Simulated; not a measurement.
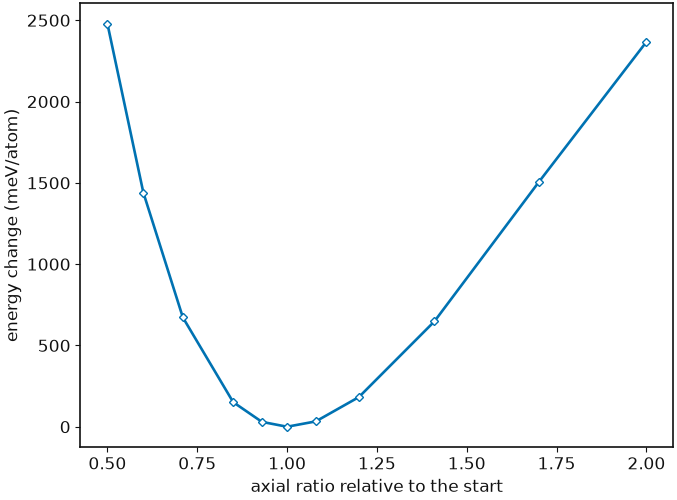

The plot gives the computed energy change against relative axial ratio for SrTiO₃, space group Pm-3m (No. 221).

Starting cell:
```
CELL_PARAMETERS angstrom
3.89112 0.00000 0.00000
0.00000 3.89112 0.00000
0.00000 0.00000 3.89112
ATOMIC_POSITIONS crystal
Sr 0.00000 0.00000 0.00000
Ti 0.50000 0.50000 0.50000
O 0.00000 0.50000 0.50000
O 0.50000 0.00000 0.50000
O 0.50000 0.50000 0.00000
```

Computed with an electronic-structure code: deformation of a crystal at fixed volume, lengths along the axis scaled against those across it, fractional coordinates fixed, by plane-wave density functional theory with PAW datasets, free energies less that of the undisturbed cell, pressure positive in compression; scalar-relativistic. Level: PBEsol, no spin polarisation.

wave cutoff 420 eV; k mesh 8×8×8; occupations Gaussian; smearing width 0.05 eV; k shift (0, 0, 0) (mesh steps); start relaxed; path trigonal; axis direction (0.5774, 0.5774, 0.5774) (Cartesian unit vector).

From this curve and the settings, what does the calculation give for the pressure and gap on the k mesh at the same points?

The pressure goes from 19.8 GPa at relative axial ratio 0.50 to 29.6 GPa at 2.00, not monotonically, with a low of 0.0 GPa at 1.00. The gap on the k mesh is closed at 5 of the 11 points and is largest, 1.852 eV, at 1.00.

| axial ratio relative to the start | pressure (GPa) | gap on the k mesh (eV) |
| --- | --- | --- |
| 0.50 | 19.8 | 0.000 |
| 0.60 | 9.7 | 0.000 |
| 0.71 | 4.7 | 0.000 |
| 0.85 | 1.2 | 1.033 |
| 0.93 | 0.2 | 1.553 |
| 1.00 | 0.0 | 1.852 |
| 1.08 | 0.3 | 1.644 |
| 1.20 | 1.6 | 1.119 |
| 1.41 | 6.3 | 0.077 |
| 1.70 | 16.4 | 0.000 |
| 2.00 | 29.6 | 0.000 |

Keep in mind: atoms far too close at some points of the scan; gap closes along the scan on a mesh chosen for the insulator; no spin polarisation, a magnetic state may lie lower.

Timing: 11 of the runs behind this (PBEsol single point; inputs of 5 atoms) took 4.2 to 6.4 s of wall time each (median 5.8 s), on one thread of Arm Neoverse V1. Launch command: `dft run input.yaml --threads 1 --pin off --max-ram 2560MiB --backend cpu --events-out ev --progress --plain --runs-dir out`. The hosts were shared with other jobs. The program was a development build.
